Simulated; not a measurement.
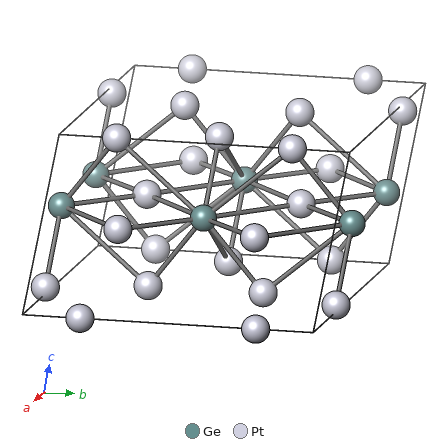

System: GePt₃, space group C2/m (No. 12). The picture shows the conventional cell.

Input file:
```
crystal:
  lattice:
    - [3.89626014, -3.8863821027, 0.0542675455]
    - [3.89626014, 3.8863821027, 0.0542675455]
    - [-3.8326286896, 0.0, 3.8564007877]
  atoms:
    - { symbol: Ge, position: [0.2712407764, 0.2712407764, 0.4982013036] }
    - { symbol: Ge, position: [0.7287592236, 0.7287592236, 0.5017986964] }
    - { symbol: Pt, position: [0.2651387517, 0.7348612483, 0.5] }
    - { symbol: Pt, position: [0.7348612483, 0.2651387517, 0.5] }
    - { symbol: Pt, position: [0.7196714566, 0.7196714566, 0.046235939] }
    - { symbol: Pt, position: [0.2803285434, 0.2803285434, 0.953764061] }
    - { symbol: Pt, position: [0.8022279629, 0.1977720371, 0.0] }
    - { symbol: Pt, position: [0.1977720371, 0.8022279629, 0.0] }
basis:
  ecutwfc: 420
kpoints:
  mp_grid: { grid: [8, 8, 10] }
hamiltonian:
  xc: lda
scf:
  occupations: { method: fermi_dirac, width: 0.15 }
output:
  eigenvalues: true
phonons:
  method: dfpt
  eigenvectors: true
```

Launched with:
```bash
dft run input.yaml --threads 4 --pin off --max-ram 12288MiB --backend cpu --events-out ev --progress --plain --runs-dir out
```

Calculation: harmonic phonon frequencies at the zone centre with atoms at rest in the given cell, without the long-range term of polar modes, the three translations left out, imaginary frequencies are negative; plane waves with PAW datasets, Γ-centred k mesh. Level: LDA, no spin polarisation.

```tsv
setting	value
wave cutoff	420 eV
k mesh	8×8×10
occupations	Fermi–Dirac
smearing width	0.15 eV
pressure	0 GPa
phonon method	linear response
```

Describe the result: the zone-centre optical phonon frequencies (the three acoustic modes are left out).

No frequency is imaginary, so the structure is stable to these displacements (zone-boundary modes weren't tested here). The highest mode lies at 244.0 cm⁻¹.

```
frequency (cm⁻¹)
            53.8
            54.3
            78.6
            86.2
            91.8
            98.4
           100.5
           101.6
           107.9
           114.6
           117.0
           127.5
           135.8
           141.9
           182.2
           184.8
           188.9
           199.1
           199.2
           231.0
           244.0
```

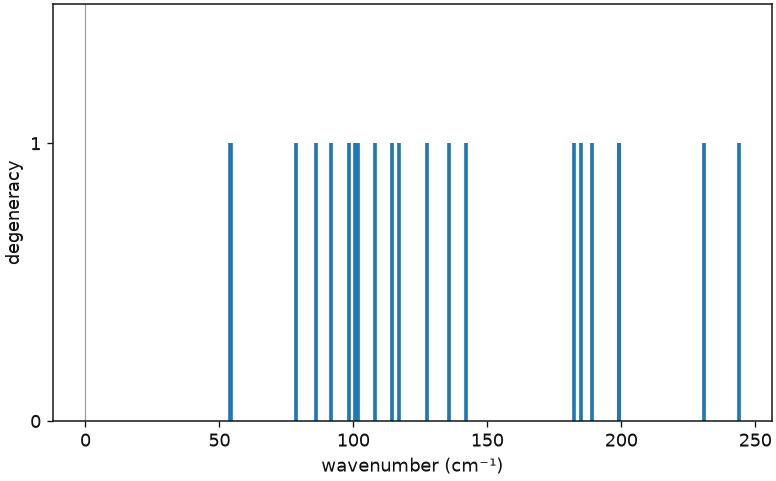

Limits of the calculation: metal sensitive to the k mesh.

Cost: the LDA phonon run behind this took 24 min of wall time on 4 threads of Intel Xeon Platinum 8259CL (Skylake/Cascade Lake), with a peak memory of 7.5 GiB. The host was shared, and the program was a development build.
